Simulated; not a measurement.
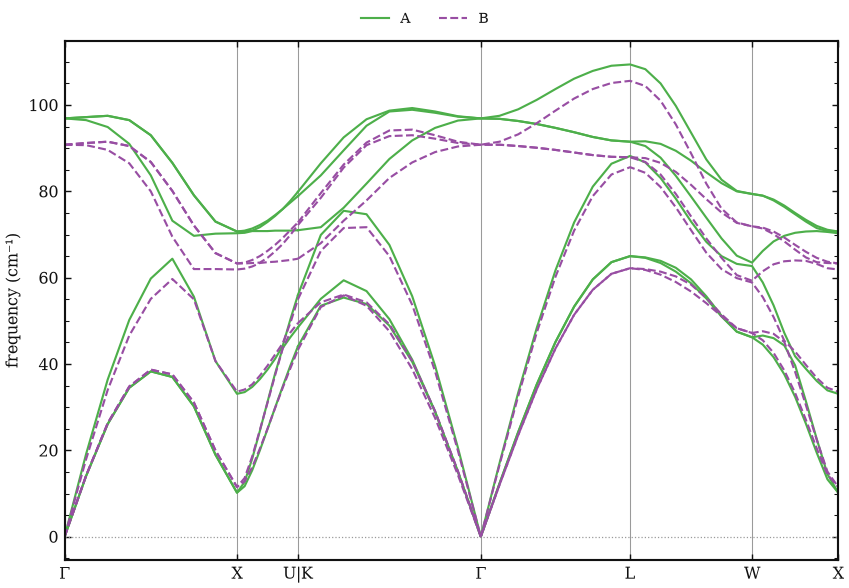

The figure compares two calculations of the phonon dispersion along Γ–X–U|K–Γ–L–W–X. The first is for BiTe, space group Fm-3m (No. 225).

Cell as given: a = 4.556 Å, b = 4.556 Å, c = 4.556 Å, α = 60.00°, β = 60.00°, γ = 60.00°; 2 atoms.

Method: harmonic phonon frequencies at points of high symmetry, interpolated from the force constants of a q mesh with the long-range term in polar insulators, imaginary frequencies are negative; plane waves with PAW datasets, Γ-centred k mesh. Level: PBEsol, no spin polarisation.

```tsv
setting	value
wave cutoff	420 eV
k mesh	12×12×12
occupations	Fermi–Dirac
smearing width	0.15 eV
volume relative to the relaxed cell	1.02
phonon method	linear response
q mesh	2×2×2
```

In the second, the cell is compressed by 2.0 % in volume, to 32.79 Å³/atom.

Question: Which of A and B is the second calculation, and what did the change do?

Answer: A. The highest frequency on the path rises from 105.6 to 109.4 cm⁻¹ (+3.6 %) and the lowest frequency at U rises from 43.3 to 44.1 cm⁻¹ (+1.8 %). The shift of the highest frequency on the path amounts to a Grüneisen parameter of 1.79.

For both, limits of the calculation: levels loosely converged; metal sensitive to the k mesh; the branches are interpolated from a coarse 2×2×2 mesh of wave vectors.

Run times: of two timed runs behind this (PBEsol phonon), the shorter took 1.8 min of wall time and the longer 1.9 min, on 2 threads of AMD EPYC 7B13 (Zen 3). Launch command: `dft run input.yaml --threads 2 --pin off --max-ram 7168MiB --backend cpu --events-out ev --progress --plain --runs-dir out`. The hosts were shared, so the times are rough. The program was a development build.
